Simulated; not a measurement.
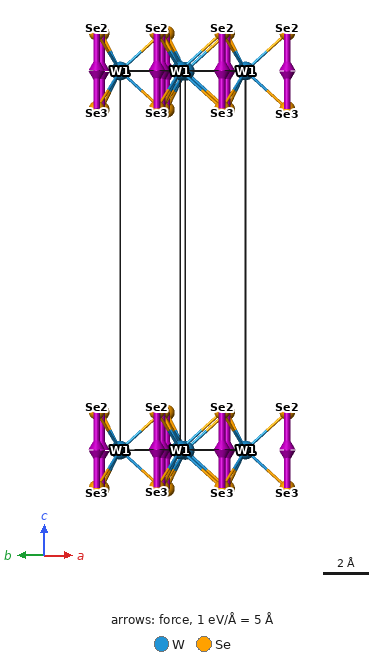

Starting geometry of a crystal of WSe2 (set up in P-6m2) with the computed forces as purple arrows. Style: ball-and-stick. Shown: the cell of the calculation, from a free direction.

Case: uniaxial strain along c of +2.0 %; a, b and atoms relaxed.

The calculation used an electronic-structure code, DFT PBEsol, scalar-relativistic, plane waves, PAW.

Input file:
```yaml
crystal:
  lattice:
    - [3.2539014151, 0.0, 0.0]
    - [-1.6269507075, 2.8179612868, 0.0]
    - [0.0, 0.0, 16.9944413101]
  atoms:
    - { symbol: W, position: [0.0, 0.0, 0.0] }
    - { symbol: Se, position: [0.3333333333, 0.6666666667, 0.1003992721] }
    - { symbol: Se, position: [0.3333333333, 0.6666666667, 0.8996007279] }
basis:
  ecutwfc: 420
kpoints:
  mp_grid: { grid: [12, 12, 2] }
hamiltonian:
  xc: pbesol
scf:
  occupations: { method: gaussian, width: 0.02 }
output:
  forces: true
  stress: true
  eigenvalues: true
relax:
  adjacent_minimum: "off"
  f_tol: 0.008
  max_steps: 40
  cell: { stress_tol: 0.015, fix: [c, angles] }
```

Launched with:
```bash
dft run input.yaml --threads 1 --pin off --max-ram 2560MiB --backend cpu --events-out ev --progress --plain --runs-dir out
```

**What follows when this structure is relaxed?**

It isn't relaxed: the largest force vector, on Se atoms, is 0.47 eV/Å. The atoms end up moving mostly along the starting forces (cosine between the two patterns 1.00). The largest moves relative to the cell, 0.034 Å, are those of Se2 and Se3. Se2 goes along −c. W stays in place. The drawn cell changes as follows: a = b 3.254 → 3.270 Å (+0.5 %), c unchanged at 16.994 Å; the volume changes by +1.0 %. Among the contacts that change: W1–Se2 2.538 → 2.522 Å. The space group stays P-6m2 (No. 187). The energy falls by 5.1 meV per atom in 2 accepted moves (4 points after the start). Largest force component: 0.47 eV/Å at the start, 0.0011 eV/Å at the end. The pressure goes from −0.65 to 0.00 GPa. The line search rejected the trial step at point 1 of the run, counted from 0. At 1 point the geometry stayed and the basis and grid were re-selected for the new cell (energy shift of less than 0.05 meV per atom at most each time).

The PBEsol cell relaxation behind this (3 atoms in its input) took 3.2 min of wall time on one thread of Intel Xeon Platinum 8259CL (Skylake/Cascade Lake), with a peak memory of 0.65 GiB. The host was shared, so the time is rough. The program was a development build.
